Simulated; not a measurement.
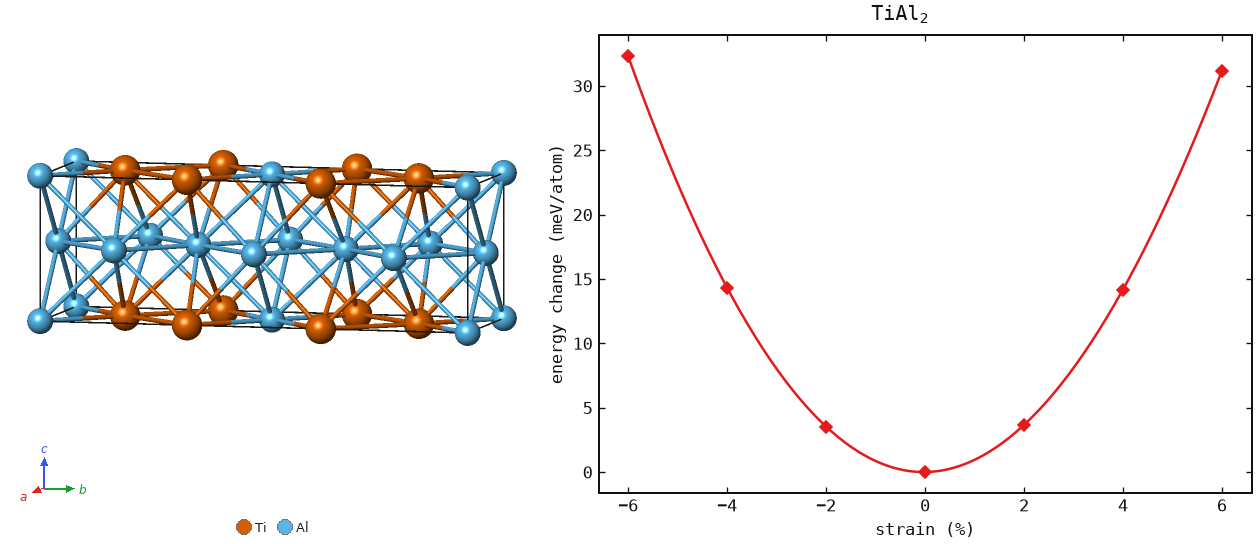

The plot gives the computed energy change against strain for TiAl₂, space group Cmmm (No. 65). The cell is drawn beside the plot.

The given structure:
```yaml
crystal:
  lattice:
    - [3.91335, 0.00000, 0.00000]
    - [0.00000, 12.06789, 0.00000]
    - [0.00000, 0.00000, 3.99286]
  atoms:
    - { symbol: Ti, position: [0.50000, 0.84358, 0.00000] }
    - { symbol: Ti, position: [0.00000, 0.65642, 0.00000] }
    - { symbol: Ti, position: [0.00000, 0.34358, 0.00000] }
    - { symbol: Ti, position: [0.50000, 0.15642, 0.00000] }
    - { symbol: Al, position: [0.00000, 0.00000, 0.00000] }
    - { symbol: Al, position: [0.50000, 0.67258, 0.50000] }
    - { symbol: Al, position: [0.00000, 0.82742, 0.50000] }
    - { symbol: Al, position: [0.50000, 0.00000, 0.50000] }
    - { symbol: Al, position: [0.50000, 0.50000, 0.00000] }
    - { symbol: Al, position: [0.00000, 0.17258, 0.50000] }
    - { symbol: Al, position: [0.50000, 0.32742, 0.50000] }
    - { symbol: Al, position: [0.00000, 0.50000, 0.50000] }
```

Method: energy, stress and cell of a relaxed crystal along a series of strains, atoms and what the cell freedom names relaxed within the symmetry; stress is positive in compression; plane waves with PAW datasets, Γ-centred k mesh; energies extrapolated to zero smearing. Level: r2SCAN, no spin polarisation.

wave cutoff 500 eV; k mesh 10×4×10; occupations Gaussian; smearing width 0.1 eV; strain kind uniaxial along a; cell freedom lengths b and c free, angles held.

From this curve and the settings, what does the calculation give for the volume change, c/a and stress xx at the same points?

The volume change rises from −2.61 % at strain −6 % to 3.41 % at 6 %. The c/a falls from 1.1085 at strain −6 % to 0.9476 at 6 %. The stress xx falls from 10.53 GPa at strain −6 % to −10.47 GPa at 6 %, and changes sign near 0 %.

```json
{"strain (%)": "-6", "volume change (%)": "-2.61", "c/a": "1.1085", "stress xx (GPa)": "10.53"}
{"strain (%)": "-4", "volume change (%)": "-1.87", "c/a": "1.0769", "stress xx (GPa)": "7.25"}
{"strain (%)": "-2", "volume change (%)": "-0.98", "c/a": "1.0477", "stress xx (GPa)": "3.64"}
{"strain (%)": "0", "volume change (%)": "0.00", "c/a": "1.0203", "stress xx (GPa)": "-0.01"}
{"strain (%)": "2", "volume change (%)": "1.08", "c/a": "0.9946", "stress xx (GPa)": "-3.66"}
{"strain (%)": "4", "volume change (%)": "2.22", "c/a": "0.9704", "stress xx (GPa)": "-7.16"}
{"strain (%)": "6", "volume change (%)": "3.41", "c/a": "0.9476", "stress xx (GPa)": "-10.47"}
```

Wall-clock times with 12 atoms in the input: r2SCAN single point, 65 s on one thread of Intel Xeon Platinum 8488C (Sapphire Rapids); r2SCAN cell relaxation (6 runs), 2.5 to 2.9 min each on one thread of AMD EPYC 9R45 (Zen 5). Launch command: `dft run input.yaml --threads 1 --pin off --max-ram 2560MiB --backend cpu --events-out ev --progress --plain --runs-dir out`. The times give a sense of scale, and aren't a controlled comparison. The hosts were shared with other jobs. The program was a development build.
